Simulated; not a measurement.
**A series of single points on CdTe**

System: CdTe (8 atoms in the cell).
Method: DFT LDA, scalar-relativistic, plane waves, PAW, PAW set soft_1, no spin polarisation.

The 5 runs differ only in the geometry, by a shift of atoms along one path in a fixed cell. The shift s is measured from run 3: Cd4 moves along the Cartesian direction (0.00, 1.00, 0.00), and Cd1, Cd2, Cd3, Te5, Te6, Te7 and Te8 with it in fixed proportion. The structure derives from a Materials Project entry.

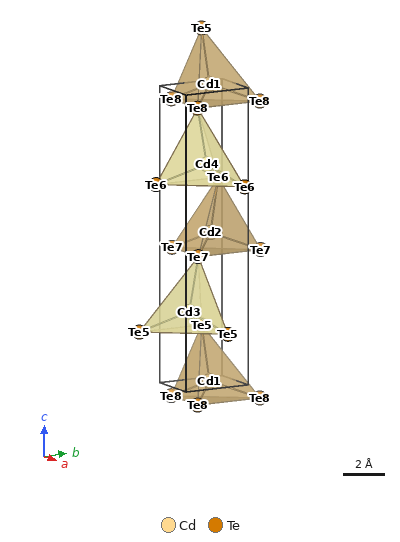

Figure 1. The structure of run 3 (polyhedral view of the cell of the calculation, seen slightly off an axis; polyhedra are completed across the faces of the cell; atoms are numbered from 1 in the order of the input).

**Input of run 3**
```yaml
crystal:
  lattice:
    - [4.5248924116, 0.0, 0.0]
    - [-2.2624462058, 3.9186717779, 0.0]
    - [0.0, 0.0, 14.8571423555]
  atoms:
    - { symbol: Cd, position: [0.3260265224, 0.6613177099, 0.0002111287] }
    - { symbol: Cd, position: [0.3406401442, 0.6720156235, 0.5002111287] }
    - { symbol: Cd, position: [0.5446587726, 0.2440173559, 0.2502111287] }
    - { symbol: Cd, position: [0.7886745608, 0.4226493107, 0.7502111287] }
    - { symbol: Te, position: [0.2175833087, 0.5819317676, 0.1872888713] }
    - { symbol: Te, position: [0.449083358, 0.7514015657, 0.6872888713] }
    - { symbol: Te, position: [0.6710836168, 0.3365667652, 0.4372888713] }
    - { symbol: Te, position: [0.6622497166, 0.3300999014, 0.9372888713] }
basis:
  ecutwfc: 420
kpoints:
  mp_grid: { grid: [9, 9, 2] }
hamiltonian:
  xc: lda
  pseudopotentials: { kind: paw, paw: { folder: soft_1 } }
scf:
  occupations: { method: gaussian, width: 0.05 }
output:
  forces: true
  stress: true
  eigenvalues: true
```

Command:
```bash
dft run input.yaml --threads 4 --pin off --max-ram 8192MiB --backend cpu --events-out ev --progress --plain --runs-dir out
```

Run 2 differs from it as follows:
```diff
-    - { symbol: Cd, position: [0.3260265224, 0.6613177099, 0.0002111287] }
-    - { symbol: Cd, position: [0.3406401442, 0.6720156235, 0.5002111287] }
-    - { symbol: Cd, position: [0.5446587726, 0.2440173559, 0.2502111287] }
-    - { symbol: Cd, position: [0.7886745608, 0.4226493107, 0.7502111287] }
-    - { symbol: Te, position: [0.2175833087, 0.5819317676, 0.1872888713] }
-    - { symbol: Te, position: [0.449083358, 0.7514015657, 0.6872888713] }
-    - { symbol: Te, position: [0.6710836168, 0.3365667652, 0.4372888713] }
-    - { symbol: Te, position: [0.6622497166, 0.3300999014, 0.9372888713] }
+    - { symbol: Cd, position: [0.3273637616, 0.6639921883, 0.0002111287] }
+    - { symbol: Cd, position: [0.339302905, 0.6693411451, 0.5002111287] }
+    - { symbol: Cd, position: [0.5669877669, 0.2886753446, 0.2502111287] }
+    - { symbol: Cd, position: [0.7663455664, 0.377991322, 0.7502111287] }
+    - { symbol: Te, position: [0.2387670334, 0.6242992171, 0.1872888713] }
+    - { symbol: Te, position: [0.4278996332, 0.7090341162, 0.6872888713] }
+    - { symbol: Te, position: [0.6702752588, 0.3349500493, 0.4372888713] }
+    - { symbol: Te, position: [0.6630580745, 0.3317166174, 0.9372888713] }
```

**Results, with one run withheld**

| run | shift s of Cd4 (Å) | free energy per atom, from the lowest run given (meV) | pressure (GPa) | gap on the mesh (eV) | force along the path (eV/Å) |
| --- | --- | --- | --- | --- | --- |
| 1 | −0.3500 | 0.00 | −0.18 | 0.64 | 0.000 |
| 2 | −0.1750 | ? | ? | ? | ? |
| 3 | 0.0000 | 8.32 | −0.32 | 0.60 | −0.389 |
| 4 | 0.1750 | 19.20 | −0.49 | 0.55 | −0.609 |
| 5 | 0.3500 | 35.06 | −0.68 | 0.50 | −0.843 |

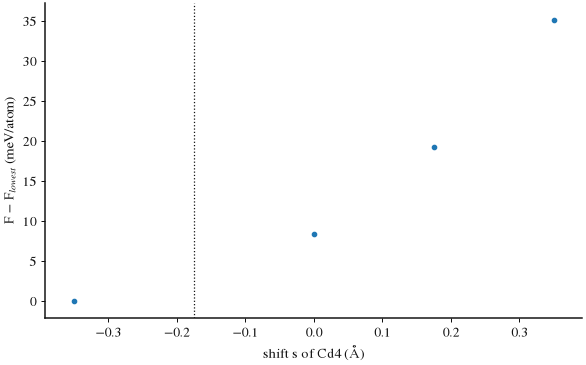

Figure 2. Free energy per atom of the runs given; the dotted line marks run 2.

Estimate the energy of run 2 from the others.

A quadratic polynomial in the coordinate, fitted to the 4 runs given, misses them by at most 0.11 meV per atom. With x = s − 0.0437, it reads F = 10.568 + 56.627 x + 75.74 x² (meV per atom). At run 2 it gives 1.81 meV per atom, and the run itself gives 2.04. The slope of the fit gives a force −dF/ds of −0.188 eV/Å along the path (summed over the atoms that move), and the printed forces give −0.188 eV/Å. The fit has its minimum at s = −0.3301 Å. The gap on the mesh goes, without turning, from 0.64 eV in run 1 to 0.50 eV in run 5; run 2 has 0.64 eV. These are gaps of this functional on this mesh, which can miss the band edges; they aren't the measured gap.

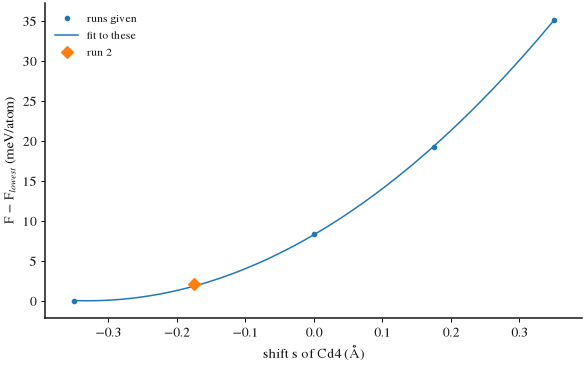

Figure 3. The fit and the withheld run.

**Output, shortened to warnings, some set-up lines, iterations and results (run 2)**
```
Warning: [file] the record states the generating functional pbe (its physics header spells it `PBE`), which answers neither for hamiltonian.xc's functional nor for the lda family's — results may be inconsistent (PPs are generated against a specific XC)
Warning: [file] the record states the generating functional pbe (its physics header spells it `PBE`), which answers neither for hamiltonian.xc's functional nor for the lda family's — results may be inconsistent (PPs are generated against a specific XC)
Basis set: ecut = 420 eV, 5143 PW (Γ)
Symmetry: 1 space group operations
k-points: 82 of 162 (time reversal used)
Initial density: superposition of atomic densities (chi_scale 0.1, normalization cell, long waves kept (reshape's long-wave potential 0.00 eV rms))
[...]
SCF iter   1: F=—  HF=-59783.865488 eV  |F-HF|=—  |Δ(HF+E_count)|=         —  Δρ=1.88e-2  dr2=6.97e-1  ethr=3.10e-3  ⟨swp⟩=6.9  Hψ=27966  notcnv=0  defer=104
SCF iter   2: F=—  HF=-59783.691316 eV  |F-HF|=—  |Δ(HF+E_count)|=   1.74e-1  Δρ=9.48e-3  dr2=1.95e-1  ethr=4.84e-4  ⟨swp⟩=3.0  Hψ=13333  notcnv=0  defer=820
SCF iter   3: F=—  HF=-59783.669887 eV  |F-HF|=—  |Δ(HF+E_count)|=   2.14e-2  Δρ=3.26e-3  dr2=2.43e-2  ethr=1.36e-4  ⟨swp⟩=3.0  Hψ=12300  notcnv=0  defer=492
SCF iter   4: F=—  HF=-59783.664514 eV  |F-HF|=—  |Δ(HF+E_count)|=   5.37e-3  Δρ=6.53e-4  dr2=1.55e-3  ethr=1.69e-5  ⟨swp⟩=2.0  Hψ=9240  notcnv=0  defer=492
SCF iter   5: F=—  HF=-59783.664553 eV  |F-HF|=—  |Δ(HF+E_count)|=   3.93e-5  Δρ=2.51e-4  dr2=2.84e-4  ethr=1.08e-6  ⟨swp⟩=2.0  Hψ=10920  notcnv=0  defer=492
SCF iter   6: F=—  HF=-59783.664665 eV  |F-HF|=—  |Δ(HF+E_count)|=   1.12e-4  Δρ=5.42e-5  dr2=8.54e-6  ethr=1.98e-7  ⟨swp⟩=2.2  Hψ=7682  notcnv=0  defer=492
SCF iter   7: F=—  HF=-59783.664730 eV  |F-HF|=—  |Δ(HF+E_count)|=   6.42e-5  Δρ=9.18e-6  dr2=3.06e-7  ethr=5.93e-9  ⟨swp⟩=2.0  Hψ=11889  notcnv=0  defer=492
SCF iter   8: F=-59783.664730 eV  HF=-59783.664730 eV  |F-HF|=2.36e-9  |Δ(HF+E_count)|=   2.19e-7  Δρ=2.74e-6  dr2=2.71e-8  ethr=6.94e-11  ⟨swp⟩=12.3  Hψ=29317  notcnv=0
SCF 1 converged in 8 iterations: F = -59783.664730 eV  dr2 = 2.71e-8
SCF converged after 8 iterations
Free energy (F): -59783.664730 eV
Harris-Foulkes:  -59783.664730 eV  (|F-HF|=2.36e-9)
Internal energy: -59783.664730 eV  (E = F + TS)
E sigma→0 (E₀):  -59783.664730 eV
Fermi energy:    7.935631 eV
--- Per-component energies (eV) ---
  E_band       = -3145.445954
  E_kinetic    = 2460.593457
  E_local      = -22997.478012  (includes V_loc(G=0)·N_el)
  E_nonlocal   = 796.545539
  E_hartree    = 10813.655383
  E_xc         = -1110.476506
  E_vxc        = -1194.815903  (∫ρ·V_xc dr)
  E_paw        = -33933.267130  (= ΣΔE_a)
  E_vpaw       = -3837.608212  (= ΣTr[D̂ρ^β])
  E_aug_tail   = 0.001404  (compensation charges beyond the density's cutoff)
  E_ewald      = -15819.019713
  E_core_change = 5.780846  (= ΣΔE_core)
  E_smearing   = -0.000000  (= −TS)
  E_closure    = 0.000000  (closes the sum)
  Σ components = -59783.664730   (vs F -59783.664730, Δ=0.00e0)
--- Forces (eV/Å), atoms counted from 1 ---
  atom   1  Cd     0.01201304     0.00940290     0.05506669
  atom   2  Cd     0.01487664     0.01083212     0.05301472
  atom   3  Cd     0.08716998     0.04148845     0.08075339
  atom   4  Cd    -0.10401776    -0.05411566     0.07985558
  atom   5  Te     0.10762940     0.05639175    -0.04686207
  atom   6  Te    -0.08642567    -0.04063247    -0.04624376
  atom   7  Te    -0.02919922    -0.01846830    -0.08578872
  atom   8  Te    -0.00205275    -0.00490400    -0.08976777
  max |Σ_I F_I| component: 2.81e-5 eV/Å
--- Stress (GPa, compression-positive) ---
       -0.121908      -0.052581       0.015544
       -0.052581      -0.042890       0.011470
        0.015544       0.011470      -0.481275
  P = ⅓ Tr σ = -0.2154 GPa (-2.154 kbar)
```

Warnings of the run: the PAW datasets were made with another functional.

Run times: 5 timed runs behind this (LDA single point; inputs of 8 atoms) took 24 to 46 s of wall time each (median 39 s), on 4 threads of Intel Xeon Platinum 8259CL (Skylake/Cascade Lake). The hosts were shared with other jobs. The program was a development build.
